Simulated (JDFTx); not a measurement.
## Geometry relaxation, with input and output: Li (part 2 of 2)

The same run, continued: Li (Im-3m, 1 atom in the cell); Kohn-Sham DFT of a periodic cell, SCAN, SG15-PBE-1.2, no spin polarisation (JDFTx 1.7.0 (patched build)); cutoff 1088.45 eV, 7×7×7 k-mesh, fermi-dirac of 0.05 eV. The structure derives from an entry of the Crystallography Open Database.

Geometry of the input (Å; fractional positions):
```
-1.7547  1.7547  1.7547
1.7547  -1.7547  1.7547
1.7547  1.7547  -1.7547
Li 0.0000  0.0000  0.0000
```

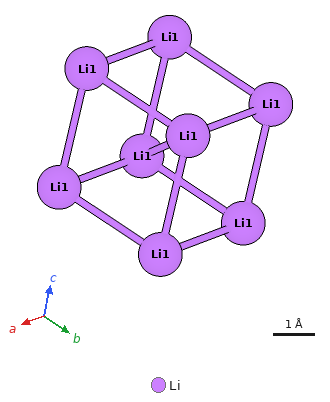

The geometry at step 2 of the log (ball-and-stick view of the cell of the calculation, seen at an oblique angle; atoms are numbered from 1 in the order of the input).

Log, continued
```
-------- Electronic minimization -----------
Will mix electronic and kinetic density at each iteration.
	FillingsUpdate:  mu: +0.030971440  nElectrons: 3.000000
	FillingsUpdate:  mu: +0.031051413  nElectrons: 3.000000
SCF: Cycle:  0   F: -7.141169541032496   dF: -4.424e-07   |Residual|: 1.837e-03   |deigs|: 8.616e-08
	FillingsUpdate:  mu: +0.031049879  nElectrons: 3.000000
SCF: Cycle:  1   F: -7.141169581021940   dF: -3.999e-08   |Residual|: 1.041e-03   |deigs|: 1.094e-04
	FillingsUpdate:  mu: +0.031045958  nElectrons: 3.000000
SCF: Cycle:  2   F: -7.141169582231710   dF: -1.210e-09   |Residual|: 1.162e-04   |deigs|: 5.837e-05
	FillingsUpdate:  mu: +0.031044662  nElectrons: 3.000000
SCF: Cycle:  3   F: -7.141169586222635   dF: -3.991e-09   |Residual|: 5.814e-05   |deigs|: 3.926e-05
	FillingsUpdate:  mu: +0.031043671  nElectrons: 3.000000
SCF: Cycle:  4   F: -7.141169588899580   dF: -2.677e-09   |Residual|: 4.765e-05   |deigs|: 8.157e-05
	FillingsUpdate:  mu: +0.031044108  nElectrons: 3.000000
SCF: Cycle:  5   F: -7.141169588974534   dF: -7.495e-11   |Residual|: 8.534e-06   |deigs|: 6.098e-06
	FillingsUpdate:  mu: +0.031044524  nElectrons: 3.000000
SCF: Cycle:  6   F: -7.141169589122166   dF: -1.476e-10   |Residual|: 1.810e-05   |deigs|: 1.839e-05
SCF: Converged (|Delta E|<1.000000e-09 for 2 iters).

Setting wave functions to eigenvectors of Hamiltonian
# Lattice vectors:
R =
[     -3.31438      3.31438      3.31438  ]
[      3.31438     -3.31438      3.31438  ]
[      3.31438      3.31438     -3.31438  ]
unit cell volume = 145.636

# Strain tensor in Cartesian coordinates:
[ -0.000429403            0            0  ]
[            0 -0.000429403            0  ]
[            0            0 -0.000429403  ]

# Stress tensor in Cartesian coordinates [Eh/a0^3]:
[  4.75403e-06            0            0  ]
[            0  4.75403e-06            0  ]
[            0            0  4.75403e-06  ]

# Ionic positions in lattice coordinates:
ion Li   0.000000000000000   0.000000000000000   0.000000000000000 1

# Forces in Cartesian coordinates:
force Li   0.000000000000000   0.000000000000000   0.000000000000000 1

# Energy components:
   Eewald =       -2.4705269372046419
       EH =        1.7319373699314053
     Eloc =       -6.0203014679908158
      Enl =       -3.6427308361989956
      Exc =       -1.6418293871610501
       KE =        4.9024492591166577
-------------------------------------
     Etot =       -7.1410019995074396
       TS =        0.0001675896147265
-------------------------------------
        F =       -7.1411695891221658

LatticeMinimize: Iter:   1  F: -7.141169589122166  |grad|_K:  2.278e-04  alpha:  1.500e+01  linmin: -1.000e+00

-------- Electronic minimization -----------
Will mix electronic and kinetic density at each iteration.
	FillingsUpdate:  mu: +0.031044524  nElectrons: 3.000000
	FillingsUpdate:  mu: +0.032048053  nElectrons: 3.000000
SCF: Cycle:  0   F: -7.141171795249274   dF: -7.498e-05   |Residual|: 2.415e-02   |deigs|: 1.447e-05
	FillingsUpdate:  mu: +0.032033923  nElectrons: 3.000000
SCF: Cycle:  1   F: -7.141171946993226   dF: -1.517e-07   |Residual|: 1.396e-02   |deigs|: 1.234e-03
	FillingsUpdate:  mu: +0.031988928  nElectrons: 3.000000
SCF: Cycle:  2   F: -7.141171798908362   dF: +1.481e-07   |Residual|: 1.943e-03   |deigs|: 1.029e-03
	FillingsUpdate:  mu: +0.031954383  nElectrons: 3.000000
SCF: Cycle:  3   F: -7.141172670579119   dF: -8.717e-07   |Residual|: 2.019e-03   |deigs|: 1.259e-03
	FillingsUpdate:  mu: +0.031945729  nElectrons: 3.000000
SCF: Cycle:  4   F: -7.141172740965915   dF: -7.039e-08   |Residual|: 1.564e-03   |deigs|: 4.263e-04
	FillingsUpdate:  mu: +0.031954659  nElectrons: 3.000000
SCF: Cycle:  5   F: -7.141172758438374   dF: -1.747e-08   |Residual|: 1.951e-05   |deigs|: 1.691e-04
	FillingsUpdate:  mu: +0.031955730  nElectrons: 3.000000
SCF: Cycle:  6   F: -7.141172760429846   dF: -1.991e-09   |Residual|: 7.138e-06   |deigs|: 4.550e-05
	FillingsUpdate:  mu: +0.031955971  nElectrons: 3.000000
SCF: Cycle:  7   F: -7.141172760630993   dF: -2.011e-10   |Residual|: 1.550e-05   |deigs|: 1.047e-05
	FillingsUpdate:  mu: +0.031955634  nElectrons: 3.000000
SCF: Cycle:  8   F: -7.141172760655990   dF: -2.500e-11   |Residual|: 2.031e-05   |deigs|: 2.437e-06
SCF: Converged (|Delta E|<1.000000e-09 for 2 iters).

Setting wave functions to eigenvectors of Hamiltonian
# Lattice vectors:
R =
[     -3.30495      3.30495      3.30495  ]
[      3.30495     -3.30495      3.30495  ]
[      3.30495      3.30495     -3.30495  ]
unit cell volume = 144.396

# Strain tensor in Cartesian coordinates:
[  -0.00327409            0            0  ]
[            0  -0.00327409            0  ]
[            0            0  -0.00327409  ]

# Stress tensor in Cartesian coordinates [Eh/a0^3]:
[  2.77846e-07            0            0  ]
[            0  2.77846e-07            0  ]
[            0            0  2.77846e-07  ]

# Ionic positions in lattice coordinates:
ion Li   0.000000000000000   0.000000000000000   0.000000000000000 1

# Forces in Cartesian coordinates:
force Li  -0.000000000000000  -0.000000000000000  -0.000000000000000 1

# Energy components:
   Eewald =       -2.4775779047020121
       EH =        1.7289715658479974
     Eloc =       -6.0110333574158359
      Enl =       -3.6431173567474096
      Exc =       -1.6424268028568161
       KE =        4.9041786247855246
-------------------------------------
     Etot =       -7.1410052310885526
       TS =        0.0001675295674371
-------------------------------------
        F =       -7.1411727606559898

LatticeMinimize: Iter:   2  F: -7.141172760655990  |grad|_K:  1.320e-05  alpha:  1.000e+00  linmin: -1.000e+00

-------- Electronic minimization -----------
Will mix electronic and kinetic density at each iteration.
	FillingsUpdate:  mu: +0.031955634  nElectrons: 3.000000
	FillingsUpdate:  mu: +0.032013346  nElectrons: 3.000000
SCF: Cycle:  0   F: -7.141172746374731   dF: -2.215e-07   |Residual|: 1.292e-03   |deigs|: 4.267e-08
	FillingsUpdate:  mu: +0.032012123  nElectrons: 3.000000
SCF: Cycle:  1   F: -7.141172768707854   dF: -2.233e-08   |Residual|: 7.522e-04   |deigs|: 7.800e-05
	FillingsUpdate:  mu: +0.032008951  nElectrons: 3.000000
[... 3 further cycles ...]
SCF: Cycle:  5   F: -7.141172773071400   dF: -3.872e-11   |Residual|: 8.347e-06   |deigs|: 3.887e-06
	FillingsUpdate:  mu: +0.032008028  nElectrons: 3.000000
SCF: Cycle:  6   F: -7.141172773135702   dF: -6.430e-11   |Residual|: 1.005e-05   |deigs|: 1.127e-05
SCF: Converged (|Delta E|<1.000000e-09 for 2 iters).

Setting wave functions to eigenvectors of Hamiltonian
# Lattice vectors:
R =
[     -3.30441      3.30441      3.30441  ]
[      3.30441     -3.30441      3.30441  ]
[      3.30441      3.30441     -3.30441  ]
unit cell volume = 144.325

# Strain tensor in Cartesian coordinates:
[  -0.00343672            0            0  ]
[            0  -0.00343672            0  ]
[            0            0  -0.00343672  ]

# Stress tensor in Cartesian coordinates [Eh/a0^3]:
[  3.72489e-08            0            0  ]
[            0  3.72489e-08            0  ]
[            0            0  3.72489e-08  ]

# Ionic positions in lattice coordinates:
ion Li   0.000000000000000   0.000000000000000   0.000000000000000 1

# Forces in Cartesian coordinates:
force Li   0.000000000000000  -0.000000000000000   0.000000000000000 1

# Energy components:
   Eewald =       -2.4779822237738984
       EH =        1.7288014545748223
     Eloc =       -6.0105017967930809
      Enl =       -3.6431394617622304
      Exc =       -1.6424610342152417
       KE =        4.9042778149826649
-------------------------------------
     Etot =       -7.1410052469869640
       TS =        0.0001675261487378
-------------------------------------
        F =       -7.1411727731357022

LatticeMinimize: Iter:   3  F: -7.141172773135702  |grad|_K:  1.769e-06  alpha:  1.000e+00  linmin: -1.000e+00

-------- Electronic minimization -----------
Will mix electronic and kinetic density at each iteration.
	FillingsUpdate:  mu: +0.032008028  nElectrons: 3.000000
	FillingsUpdate:  mu: +0.032015984  nElectrons: 3.000000
SCF: Cycle:  0   F: -7.141172772894589   dF: -4.264e-09   |Residual|: 1.798e-04   |deigs|: 8.209e-10
	FillingsUpdate:  mu: +0.032015808  nElectrons: 3.000000
SCF: Cycle:  1   F: -7.141172773327217   dF: -4.326e-10   |Residual|: 1.037e-04   |deigs|: 1.086e-05
	FillingsUpdate:  mu: +0.032015380  nElectrons: 3.000000
SCF: Cycle:  2   F: -7.141172773349980   dF: -2.276e-11   |Residual|: 9.464e-06   |deigs|: 6.346e-06
SCF: Converged (|Delta E|<1.000000e-09 for 2 iters).

Setting wave functions to eigenvectors of Hamiltonian
# Lattice vectors:
R =
[     -3.30434      3.30434      3.30434  ]
[      3.30434     -3.30434      3.30434  ]
[      3.30434      3.30434     -3.30434  ]
unit cell volume = 144.316

# Strain tensor in Cartesian coordinates:
[  -0.00345931            0            0  ]
[            0  -0.00345931            0  ]
[            0            0  -0.00345931  ]

# Stress tensor in Cartesian coordinates [Eh/a0^3]:
[ -6.16588e-10            0            0  ]
[            0 -6.16588e-10            0  ]
[            0            0 -6.16588e-10  ]

# Ionic positions in lattice coordinates:
ion Li   0.000000000000000   0.000000000000000   0.000000000000000 1

# Forces in Cartesian coordinates:
force Li  -0.000000000000000  -0.000000000000000   0.000000000000000 1

# Energy components:
   Eewald =       -2.4780383776000181
       EH =        1.7287774978332822
     Eloc =       -6.0104277344627590
      Enl =       -3.6431428887878061
      Exc =       -1.6424660496016157
       KE =        4.9042923013399360
-------------------------------------
     Etot =       -7.1410052512789797
       TS =        0.0001675220710002
-------------------------------------
        F =       -7.1411727733499797

LatticeMinimize: Iter:   4  F: -7.141172773349980  |grad|_K:  2.928e-08  alpha:  1.000e+00  linmin:  1.000e+00
LatticeMinimize: Converged (|Delta F|<1.000000e-06 for 2 iters).

Dumping 'run.eigStats' ...
	eMin: -1.730195 at state 0 ( [ +0.000000 +0.000000 +0.000000 ] spin 0 )
	HOMO: +0.029926 at state 14 ( [ +0.142857 +0.428571 -0.285714 ] spin 0 )
	mu  : +0.032015
	LUMO: +0.039581 at state 13 ( [ +0.142857 +0.428571 -0.428571 ] spin 0 )
	eMax: +0.853390 at state 11 ( [ +0.142857 +0.285714 +0.285714 ] spin 0 )
	HOMO-LUMO gap: +0.009655
	Optical gap  : +0.159262 at state 3 ( [ +0.000000 +0.000000 +0.428571 ] spin 0 )
Done!
```

Trajectory as extended XYZ (Å, eV, eV/Å), 5 frames, from step=0 to step=4
```
1
Lattice="-1.7547 1.7547 1.7547 1.7547 -1.7547 1.7547 1.7547 1.7547 -1.7547" Properties=species:S:1:pos:R:3:forces:R:3 step=0 energy=-194.32110
Li    0.0000    0.0000    0.0000    0.0000   0.0000   0.0000
1
Lattice="-1.7539 1.7539 1.7539 1.7539 -1.7539 1.7539 1.7539 1.7539 -1.7539" Properties=species:S:1:pos:R:3:forces:R:3 step=1 energy=-194.32112
Li    0.0000    0.0000    0.0000    0.0000   0.0000   0.0000
1
Lattice="-1.7489 1.7489 1.7489 1.7489 -1.7489 1.7489 1.7489 1.7489 -1.7489" Properties=species:S:1:pos:R:3:forces:R:3 step=2 energy=-194.32121
Li    0.0000    0.0000    0.0000    0.0000   0.0000   0.0000
1
Lattice="-1.7486 1.7486 1.7486 1.7486 -1.7486 1.7486 1.7486 1.7486 -1.7486" Properties=species:S:1:pos:R:3:forces:R:3 step=3 energy=-194.32121
Li    0.0000    0.0000    0.0000    0.0000   0.0000   0.0000
1
Lattice="-1.7486 1.7486 1.7486 1.7486 -1.7486 1.7486 1.7486 1.7486 -1.7486" Properties=species:S:1:pos:R:3:forces:R:3 step=4 energy=-194.32121
Li    0.0000    0.0000    0.0000    0.0000   0.0000   0.0000
```

Summary

| quantity | value |
| --- | --- |
| outcome | converged |
| space group (tolerance 0.01 Å) | Im-3m (229) |
| electrons treated | 3 |
| free energy | −194.3212 eV |
| Fermi energy | 0.871 eV |
| gap on the k-point mesh | none (metallic) |
| pressure | 0.00 GPa |
| final volume | 21.39 Å³ |
| largest force (length of the vector) at the end | under 0.001 eV/Å |
| final cell | a = 3.029 Å, b = 3.029 Å, c = 3.029 Å, α = 109.47°, β = 109.47°, γ = 109.47° |

Notes

Points of doubt noted for this run: coarse mesh; metagga forces on grid.

Hardware: one thread of AMD EPYC 7R43 (Zen 3). The host was shared with other jobs.
